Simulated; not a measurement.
**WN₂: a line through an energy map**

Aim: follow the energy of WN2 (R-3m, No. 166; 3 atoms in the cell) along one coordinate, volume per atom, with the other held at c/a of the conventional cell = 4.194.

Computed with an electronic-structure code (DFT PBE+D3(BJ), scalar-relativistic, plane waves, PAW, unless a step's input says otherwise).

1 further run of the same task is left out (set aside as unsound or not needed).

## Step 1: The structure to begin with

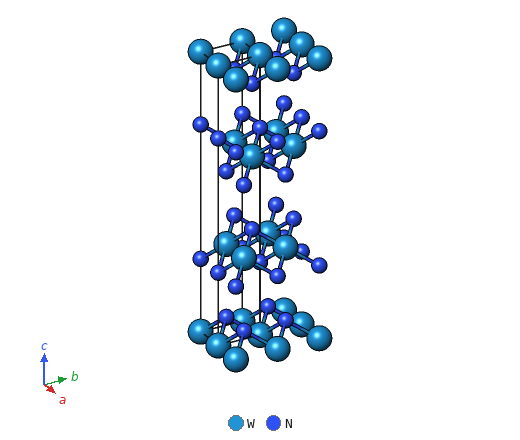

The starting structure, seen slightly off an axis (tungsten blue, nitrogen blue). 2×2×1 cells are drawn. Atoms on the faces are drawn again on the opposite ones. The cell drawn here is the conventional one.

As a file:

```cif
data_structure
_symmetry_space_group_name_H-M 'P 1'
_symmetry_Int_Tables_number 1
_cell_length_a 5.0486
_cell_length_b 5.0486
_cell_length_c 5.0486
_cell_angle_alpha 34.640
_cell_angle_beta 34.640
_cell_angle_gamma 34.640
_cell_volume 37.10
loop_
_atom_site_label
_atom_site_type_symbol
_atom_site_fract_x
_atom_site_fract_y
_atom_site_fract_z
_atom_site_occupancy
W1 W 0.00000 0.00000 0.00000 1
N1 N 0.26018 0.26018 0.26018 1
N2 N 0.73982 0.73982 0.73982 1
```

It is the result of an earlier relaxation at this level (volume 12.37 Å³/atom; gap on the mesh: 0.12 eV).

## Step 2: What is varied

The energy is mapped over volume and the cell's shape.

First coordinate, volume per atom: 5 values from 11.38 to 13.36 Å³. Second coordinate, c/a of the conventional cell: 5 values from 4.194 to 5.338.

Nothing else is relaxed (fractional coordinates fixed). Energies count from the relaxed crystal. Points are written as (first, second).

## Step 3: The run at (11.38 Å³, 4.194)

Input file input.yaml:

```yaml
crystal:
  lattice:
    - [1.5217965076, 0.8786096233, 4.2548415823]
    - [-1.5217965076, 0.8786096233, 4.2548415823]
    - [0.0, -1.7572192467, 4.2548415822]
  atoms:
    - { symbol: W, position: [0.0, 0.0, 0.0] }
    - { symbol: "N", position: [0.260182733, 0.260182733, 0.260182733] }
    - { symbol: "N", position: [0.739817267, 0.739817267, 0.739817267] }
basis:
  ecutwfc: 520.0
kpoints:
  mp_grid: { grid: [15, 15, 15] }
hamiltonian:
  xc: pbe
  pseudopotentials: { kind: paw, paw: { folder: soft_1 } }
  dispersion: d3bj
scf:
  occupations: { method: gaussian, width: 0.03 }
output:
  forces: true
  stress: true
  eigenvalues: true
```

Started as:

```sh
dft run input.yaml --threads 1 --pin off --max-ram 2048MiB --backend cpu --events-out ev --progress --plain --runs-dir out
```

Log, cut to the lines that bear on the results:

```text
Warning: RAYON_NUM_THREADS=1 ignored (pool sized by the plan → 1); use --threads N
[...]
Pseudopotentials: kind: paw
Pseudopotential: W, paw, valence charge 14, recommended cutoff 420 eV (normal), <dir>
Pseudopotential: N, paw, valence charge 5, recommended cutoff 420 eV (normal), <dir>
Functional definition: PBE
[...]
Crystal: 3 atoms, lattice volume = 34.134 Å³
Basis set: ecut = 520 eV, 915 PW (Γ), FFT grids on a1−a3, a2−a3, a3, exchange–correlation on 48×48×72 points (8 copies of the dense FFT grid, shifted against one another)
Bands: 16, of which v1, the nominal top of the filled ones, is band 12 counted from 1 (11 counted from 0)
Symmetry: 12 space group operations
Space group: R-3m (ITA 166), of the structure as read, at distance tolerance 3.2e-5 Å
k-points: 344 of 3375
[...]
SCF iter   1: F=—  HF=-11157.095713 eV  |F-HF|=—  |Δ(HF+E_count)|=         —  Δρ=1.83e-1  dr2=1.31e1  ethr=3.10e-3  ⟨swp⟩=6.0  Hψ=30187  notcnv=0
[...]
SCF iter   8: F=-11154.036566 eV  HF=-11154.036566 eV  |F-HF|=1.18e-9  |Δ(HF+E_count)|=   6.66e-8  Δρ=4.25e-6  dr2=3.54e-9  ethr=4.17e-10  ⟨swp⟩=6.1  Hψ=24963  notcnv=0
[...]
SCF converged after 8 iterations
Free energy (F): -11154.036566 eV
[...]
E sigma→0 (E₀):  -11154.036439 eV
Entropy (-TS):   -0.000255 eV (-0.085 meV/atom)
Fermi energy:    13.051446 eV
[...]
--- Forces (eV/Å), atoms counted from 1 ---
  atom   1  W      0.00000000     0.00000000     0.00000000
  atom   2  N      0.00000000     0.00000000    -1.83466850
  atom   3  N      0.00000000    -0.00000000     1.83466850
[...]
--- Stress (GPa, compression-positive) ---
        9.860372       0.000000       0.000000
        0.000000       9.860372      -0.000000
        0.000000      -0.000000      20.995738
  P = ⅓ Tr σ = 13.5722 GPa (135.722 kbar)
--- Band table (eV; the first three rows and the last of 344) ---
  k-point 0: bands = ["-62.2863", "-26.4703", "-26.3131", "-26.3131", "-4.0356", "0.5680", "6.1917", "6.2296", "6.2296", "12.6352", "12.6352", "12.8738", "13.0204", "13.0204", "17.1232", "21.2641"]
[...]
```

Wall time 23 s (1 thread of Arm Neoverse N1, shared host); peak memory 0.46 GiB.

On the map this point reads 75 meV/atom.

## Step 4: The run at (11.87 Å³, 4.194)

Edit input.yaml of step 3 so:

```diff
@@ -2,5 +2,5 @@
   lattice:
-    - [1.5217965076, 0.8786096233, 4.2548415823]
-    - [-1.5217965076, 0.8786096233, 4.2548415823]
-    - [0.0, -1.7572192467, 4.2548415822]
+    - [1.5435092481, 0.8911454799, 4.315548957]
+    - [-1.5435092481, 0.8911454799, 4.315548957]
+    - [0.0, -1.7822909598, 4.315548957]
   atoms:
```

Started as:

```sh
dft run input.yaml --threads 1 --pin off --max-ram 2048MiB --backend cpu --events-out ev --progress --plain --runs-dir out
```

Log, cut to the lines that bear on the results:

```text
Warning: RAYON_NUM_THREADS=1 ignored (pool sized by the plan → 1); use --threads N
[...]
[... 4 set-up lines as earlier in the session ...]
[...]
Crystal: 3 atoms, lattice volume = 35.616 Å³
Basis set: ecut = 520 eV, 977 PW (Γ), FFT grids on a1−a3, a2−a3, a3, exchange–correlation on 48×48×72 points (8 copies of the dense FFT grid, shifted against one another)
Bands: 16, of which v1, the nominal top of the filled ones, is band 12 counted from 1 (11 counted from 0)
[... 1 set-up line as earlier in the session ...]
Space group: R-3m (ITA 166), of the structure as read, at distance tolerance 3.3e-5 Å
k-points: 344 of 3375
[...]
SCF iter   1: F=—  HF=-11157.092922 eV  |F-HF|=—  |Δ(HF+E_count)|=         —  Δρ=1.77e-1  dr2=1.33e1  ethr=3.10e-3  ⟨swp⟩=6.0  Hψ=29726  notcnv=0
[...]
SCF iter   8: F=-11154.099261 eV  HF=-11154.099261 eV  |F-HF|=4.13e-9  |Δ(HF+E_count)|=   6.83e-8  Δρ=4.33e-6  dr2=2.76e-9  ethr=4.17e-10  ⟨swp⟩=6.4  Hψ=25296  notcnv=0
[...]
SCF converged after 8 iterations
Free energy (F): -11154.099261 eV
[...]
E sigma→0 (E₀):  -11154.099103 eV
Entropy (-TS):   -0.000316 eV (-0.105 meV/atom)
Fermi energy:    12.299292 eV
[...]
--- Forces (eV/Å), atoms counted from 1 ---
  atom   1  W     -0.00000000     0.00000000     0.00000000
  atom   2  N      0.00000000     0.00000000    -0.98414513
  atom   3  N      0.00000000    -0.00000000     0.98414513
[...]
--- Stress (GPa, compression-positive) ---
       -5.146328       0.000000       0.000000
        0.000000      -5.146328       0.000000
        0.000000       0.000000      11.702489
  P = ⅓ Tr σ = 0.4699 GPa (4.699 kbar)
--- Band table (eV; the first three rows and the last of 344) ---
  k-point 0: bands = ["-63.1124", "-27.2611", "-27.1214", "-27.1214", "-4.4689", "-0.1600", "5.7554", "5.7668", "5.7668", "11.8918", "11.8918", "12.1819", "12.2477", "12.2477", "16.0781", "20.1333"]
[...]
```

It took 25 s on 1 thread of Arm Neoverse N1, shared host; peak memory 0.47 GiB.

On the map this point reads 54 meV/atom.

## Step 5: Changing settings: dispersion d4, dr2_threshold 1.0e-08, ecutwfc left out

Edit input.yaml of step 4 so:

```diff
@@ -9,4 +9,2 @@
     - { symbol: "N", position: [0.739817267, 0.739817267, 0.739817267] }
-basis:
-  ecutwfc: 520.0
 kpoints:
@@ -16,8 +14,9 @@
   pseudopotentials: { kind: paw, paw: { folder: soft_1 } }
-  dispersion: d3bj
+  dispersion: d4
 scf:
   occupations: { method: gaussian, width: 0.03 }
+  convergence: { dr2_threshold: 1.0e-08 }
 output:
   forces: true
+  eigenvalues: true
   stress: true
-  eigenvalues: true
```

Started as:

```sh
dft run input.yaml --threads 1 --pin off --max-ram 2048MiB --backend cpu --events-out ev --progress --plain --runs-dir out
```

Log, cut to the lines that bear on the results:

```text
Warning: output.stress: scf.convergence.dr2_threshold = 1e-8 eV is looser than the 3e-10 eV advised for a printed stress (1e-10 eV for each atom of the cell: 3). What an SCF threshold leaves in a stress goes as its square root, and in the free energy as the threshold itself, and one [...]
Warning: RAYON_NUM_THREADS=1 ignored (pool sized by the plan → 1); use --threads N
[...]
[... 4 set-up lines as earlier in the session ...]
[...]
Crystal: 3 atoms, lattice volume = 35.616 Å³
Basis set: ecut = 420 eV, 687 PW (Γ), FFT grids on a1−a3, a2−a3, a3, exchange–correlation on 48×48×64 points (8 copies of the dense FFT grid, shifted against one another)
Bands: 16, of which v1, the nominal top of the filled ones, is band 12 counted from 1 (11 counted from 0)
[... 2 set-up lines as earlier in the session ...]
k-points: 344 of 3375
[...]
SCF iter   1: F=—  HF=-11157.187028 eV  |F-HF|=—  |Δ(HF+E_count)|=         —  Δρ=1.77e-1  dr2=1.33e1  ethr=3.10e-3  ⟨swp⟩=6.0  Hψ=29717  notcnv=0
[...]
SCF iter   8: F=-11154.193950 eV  HF=-11154.193950 eV  |F-HF|=4.14e-9  |Δ(HF+E_count)|=   6.36e-8  Δρ=4.16e-6  dr2=2.65e-9  ethr=4.17e-11  ⟨swp⟩=4.3  Hψ=26811  notcnv=0
[...]
SCF converged after 8 iterations
Free energy (F): -11154.193950 eV
[...]
E sigma→0 (E₀):  -11154.193792 eV
Entropy (-TS):   -0.000316 eV (-0.105 meV/atom)
Fermi energy:    12.299035 eV
[...]
--- Forces (eV/Å), atoms counted from 1 ---
  atom   1  W      0.00000000    -0.00000000    -0.00000000
  atom   2  N      0.00000000     0.00000000    -0.95332241
  atom   3  N      0.00000000    -0.00000000     0.95332241
[...]
--- Stress (GPa, compression-positive) ---
       -5.538904       0.000000       0.000000
        0.000000      -5.538904       0.000000
        0.000000       0.000000      11.206531
  P = ⅓ Tr σ = 0.0429 GPa (0.429 kbar)
--- Band table (eV; the first three rows and the last of 344) ---
  k-point 0: bands = ["-63.1112", "-27.2607", "-27.1212", "-27.1212", "-4.4691", "-0.1605", "5.7552", "5.7669", "5.7669", "11.8918", "11.8918", "12.1817", "12.2474", "12.2474", "16.0779", "20.1325"]
[...]
```

It took 21 s on 1 thread of Arm Neoverse N1, shared host; peak memory 0.42 GiB.

```csv
run,ending,energy change,pressure (GPa),gap (eV),force (eV/Å),cycles,time
step 4,converged,0,0.5,0.00,0.98,8,25 s
variant,converged,-31.6 meV/atom (offset of the dispersion model),0.0,0.00,0.95,8,21 s
```

Changing the dispersion term, convergence setting and cutoff moves the energy by -31.6 meV/atom, and the pressure goes from 0.5 to 0.0 GPa and the largest force goes from 0.98 to 0.95 eV/Å.

## Step 6: The run at (12.37 Å³, 4.194)

Edit input.yaml of step 4 so:

```diff
@@ -2,5 +2,5 @@
   lattice:
-    - [1.5435092481, 0.8911454799, 4.315548957]
-    - [-1.5435092481, 0.8911454799, 4.315548957]
-    - [0.0, -1.7822909598, 4.315548957]
+    - [1.5646716459, 0.903363596, 4.3747176106]
+    - [-1.5646716459, 0.903363596, 4.3747176106]
+    - [0.0, -1.806727192, 4.3747176106]
   atoms:
```

Started as:

```sh
dft run input.yaml --threads 1 --pin off --max-ram 2048MiB --backend cpu --events-out ev --progress --plain --runs-dir out
```

Log, cut to the lines that bear on the results:

```text
Warning: RAYON_NUM_THREADS=1 ignored (pool sized by the plan → 1); use --threads N
[...]
[... 4 set-up lines as earlier in the session ...]
[...]
Crystal: 3 atoms, lattice volume = 37.101 Å³
Basis set: ecut = 520 eV, 1001 PW (Γ), FFT grids on a1−a3, a2−a3, a3, exchange–correlation on 48×48×72 points (8 copies of the dense FFT grid, shifted against one another)
Bands: 16, of which v1, the nominal top of the filled ones, is band 12 counted from 1 (11 counted from 0)
[... 2 set-up lines as earlier in the session ...]
k-points: 344 of 3375
[...]
SCF iter   1: F=—  HF=-11156.991914 eV  |F-HF|=—  |Δ(HF+E_count)|=         —  Δρ=1.72e-1  dr2=1.36e1  ethr=3.10e-3  ⟨swp⟩=6.1  Hψ=29343  notcnv=0
[...]
SCF iter   8: F=-11154.053104 eV  HF=-11154.053104 eV  |F-HF|=3.75e-9  |Δ(HF+E_count)|=   1.02e-7  Δρ=3.83e-6  dr2=2.03e-9  ethr=4.17e-10  ⟨swp⟩=6.3  Hψ=24947  notcnv=0
[...]
SCF converged after 8 iterations
Free energy (F): -11154.053104 eV
[...]
E sigma→0 (E₀):  -11154.052975 eV
Entropy (-TS):   -0.000259 eV (-0.086 meV/atom)
Fermi energy:    11.605885 eV
[...]
--- Forces (eV/Å), atoms counted from 1 ---
  atom   1  W      0.00000000     0.00000000     0.00000000
  atom   2  N      0.00000000    -0.00000000    -0.25462574
  atom   3  N      0.00000000     0.00000000     0.25462574
[...]
--- Stress (GPa, compression-positive) ---
      -17.135772       0.000000       0.000000
        0.000000     -17.135772      -0.000000
        0.000000      -0.000000       4.154245
  P = ⅓ Tr σ = -10.0391 GPa (-100.391 kbar)
--- Band table (eV; the first three rows and the last of 344) ---
  k-point 0: bands = ["-63.8803", "-27.9992", "-27.8724", "-27.8724", "-4.8651", "-0.8273", "5.3376", "5.3376", "5.3478", "11.2034", "11.2034", "11.5299", "11.5299", "11.5374", "15.1100", "19.0801"]
[...]
```

Wall time 25 s (1 thread of Arm Neoverse N1, shared host); peak memory 0.48 GiB.

That is 70 meV/atom from the zero.

## Step 7: The run at (12.86 Å³, 4.194)

Edit input.yaml of step 6 so:

```diff
@@ -2,5 +2,5 @@
   lattice:
-    - [1.5646716459, 0.903363596, 4.3747176106]
-    - [-1.5646716459, 0.903363596, 4.3747176106]
-    - [0.0, -1.806727192, 4.3747176106]
+    - [1.5852731661, 0.9152578891, 4.4323180874]
+    - [-1.5852731661, 0.9152578891, 4.4323180874]
+    - [0.0, -1.8305157783, 4.4323180874]
   atoms:
```

Started as:

```sh
dft run input.yaml --threads 1 --pin off --max-ram 2048MiB --backend cpu --events-out ev --progress --plain --runs-dir out
```

Log, cut to the lines that bear on the results:

```text
Warning: RAYON_NUM_THREADS=1 ignored (pool sized by the plan → 1); use --threads N
[...]
[... 4 set-up lines as earlier in the session ...]
[...]
Crystal: 3 atoms, lattice volume = 38.586 Å³
Basis set: ecut = 520 eV, 1019 PW (Γ), FFT grids on a1−a3, a2−a3, a3, exchange–correlation on 48×48×72 points (8 copies of the dense FFT grid, shifted against one another)
Bands: 16, of which v1, the nominal top of the filled ones, is band 12 counted from 1 (11 counted from 0)
[... 1 set-up line as earlier in the session ...]
Space group: R-3m (ITA 166), of the structure as read, at distance tolerance 3.4e-5 Å
k-points: 344 of 3375
[...]
SCF iter   1: F=—  HF=-11156.812512 eV  |F-HF|=—  |Δ(HF+E_count)|=         —  Δρ=1.67e-1  dr2=1.39e1  ethr=3.10e-3  ⟨swp⟩=6.1  Hψ=29094  notcnv=0
[...]
SCF iter   7: F=-11153.919667 eV  HF=-11153.919667 eV  |F-HF|=1.10e-7  |Δ(HF+E_count)|=   2.51e-6  Δρ=2.48e-5  dr2=7.78e-8  ethr=4.17e-10  ⟨swp⟩=4.8  Hψ=27847  notcnv=0
[...]
SCF converged after 7 iterations
Free energy (F): -11153.919667 eV
[...]
E sigma→0 (E₀):  -11153.919546 eV
Entropy (-TS):   -0.000242 eV (-0.081 meV/atom)
Fermi energy:    10.970175 eV
[...]
--- Forces (eV/Å), atoms counted from 1 ---
  atom   1  W     -0.00000000     0.00000000    -0.00000000
  atom   2  N     -0.00000000    -0.00000000     0.37135206
  atom   3  N      0.00000000     0.00000000    -0.37135206
[...]
--- Stress (GPa, compression-positive) ---
      -26.680888       0.000000      -0.000000
        0.000000     -26.680888      -0.000000
       -0.000000      -0.000000      -1.959495
  P = ⅓ Tr σ = -18.4404 GPa (-184.404 kbar)
--- Band table (eV; the first three rows and the last of 344) ---
  k-point 0: bands = ["-64.5961", "-28.6897", "-28.5720", "-28.5720", "-5.2282", "-1.4393", "4.9390", "4.9390", "4.9672", "10.5662", "10.5662", "10.8616", "10.8616", "10.9378", "14.2120", "18.0991"]
[...]
```

Run time: 25 s. Hardware: 1 thread of Arm Neoverse N1, shared host; peak memory 0.49 GiB.

On the map this point reads 114 meV/atom.

## Step 8: Point (13.36 Å³, 4.194)

Edit input.yaml of step 7 so:

```diff
@@ -2,5 +2,5 @@
   lattice:
-    - [1.5852731661, 0.9152578891, 4.4323180874]
-    - [-1.5852731661, 0.9152578891, 4.4323180874]
-    - [0.0, -1.8305157783, 4.4323180874]
+    - [1.6053143088, 0.9268286483, 4.4883517865]
+    - [-1.6053143088, 0.9268286483, 4.4883517865]
+    - [0.0, -1.8536572967, 4.4883517865]
   atoms:
```

Started as:

```sh
dft run input.yaml --threads 1 --pin off --max-ram 2048MiB --backend cpu --events-out ev --progress --plain --runs-dir out
```

Log, cut to the lines that bear on the results:

```text
Warning: RAYON_NUM_THREADS=1 ignored (pool sized by the plan → 1); use --threads N
[...]
[... 4 set-up lines as earlier in the session ...]
[...]
Crystal: 3 atoms, lattice volume = 40.068 Å³
Basis set: ecut = 520 eV, 1043 PW (Γ), FFT grids on a1−a3, a2−a3, a3, exchange–correlation on 48×48×80 points (8 copies of the dense FFT grid, shifted against one another)
Bands: 16, of which v1, the nominal top of the filled ones, is band 12 counted from 1 (11 counted from 0)
[... 2 set-up lines as earlier in the session ...]
k-points: 344 of 3375
[...]
SCF iter   1: F=—  HF=-11156.571240 eV  |F-HF|=—  |Δ(HF+E_count)|=         —  Δρ=1.63e-1  dr2=1.42e1  ethr=3.10e-3  ⟨swp⟩=6.1  Hψ=28908  notcnv=0
[...]
SCF iter   9: F=-11153.717042 eV  HF=-11153.717042 eV  |F-HF|=3.23e-9  |Δ(HF+E_count)|=   2.85e-9  Δρ=5.01e-6  dr2=3.58e-9  ethr=4.17e-10  ⟨swp⟩=4.0  Hψ=17781  notcnv=0
[...]
SCF converged after 9 iterations
Free energy (F): -11153.717042 eV
[...]
E sigma→0 (E₀):  -11153.716914 eV
Entropy (-TS):   -0.000255 eV (-0.085 meV/atom)
Fermi energy:    10.380708 eV
[...]
--- Forces (eV/Å), atoms counted from 1 ---
  atom   1  W      0.00000000     0.00000000     0.00000000
  atom   2  N      0.00000000    -0.00000000     0.90631588
  atom   3  N      0.00000000     0.00000000    -0.90631588
[...]
--- Stress (GPa, compression-positive) ---
      -34.220548       0.000000       0.000000
        0.000000     -34.220548      -0.000000
        0.000000      -0.000000      -6.899614
  P = ⅓ Tr σ = -25.1136 GPa (-251.136 kbar)
--- Band table (eV; the first three rows and the last of 344) ---
  k-point 0: bands = ["-65.2604", "-29.3330", "-29.2215", "-29.2215", "-5.5623", "-2.0028", "4.5690", "4.5690", "4.6113", "9.9750", "9.9750", "10.2406", "10.2406", "10.3782", "13.3793", "17.1852"]
[...]
```

Run time: 37 s. Hardware: 1 thread of Arm Neoverse N1, shared host; peak memory 0.5 GiB.

On the map this point reads 182 meV/atom.

## Step 9: What came out

```
volume per atom (Å³)  step  energy (meV/atom)  slope (meV/atom per Å³)  pressure (GPa)  largest force on an atom (eV/Å)
               11.38     3                 75                      −85            13.6                             1.83
               11.87     4                 54                       −3             0.5                             0.98
               12.37     6                 70                       63           −10.0                             0.26
               12.86     7                114                      115           −18.4                             0.37
               13.36     8                182                      157           −25.1                             0.91
```

Energies count from the relaxed crystal. Slopes come from the forces (and the stress, where the cell changes), not from differences of energies.

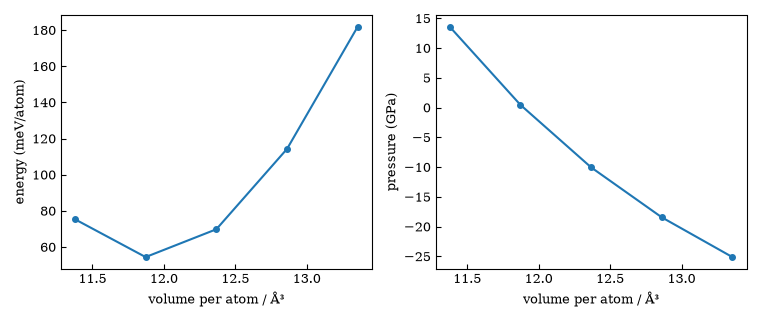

Energy and pressure along the line.

```csv
run,outcome
"step 5, run with dispersion d4, dr2_threshold 1.0e-08, ecutwfc left out (against step 4)",-31.6 meV/atom; the pressure goes from 0.5 to 0.0 GPa; the largest force goes from 0.98 to 0.95 eV/Å
```

The lowest point of the line is at 11.87 Å³, 54 meV/atom from the zero. Energies and slopes round the minimum, fitted together, put the minimum at 11.892 Å³, with a curvature of about 150 meV/atom per (Å³)². V·d²E/dV² there is about 280 GPa, a bulk modulus under this line's constraint. The highest point computed, at 13.36 Å³, lies 127 meV/atom above the lowest. This is one cut through a surface in two coordinates; the map's lowest point lies off it. The gap on the mesh closes on part of the grid. Spin-orbit coupling is left out for W.
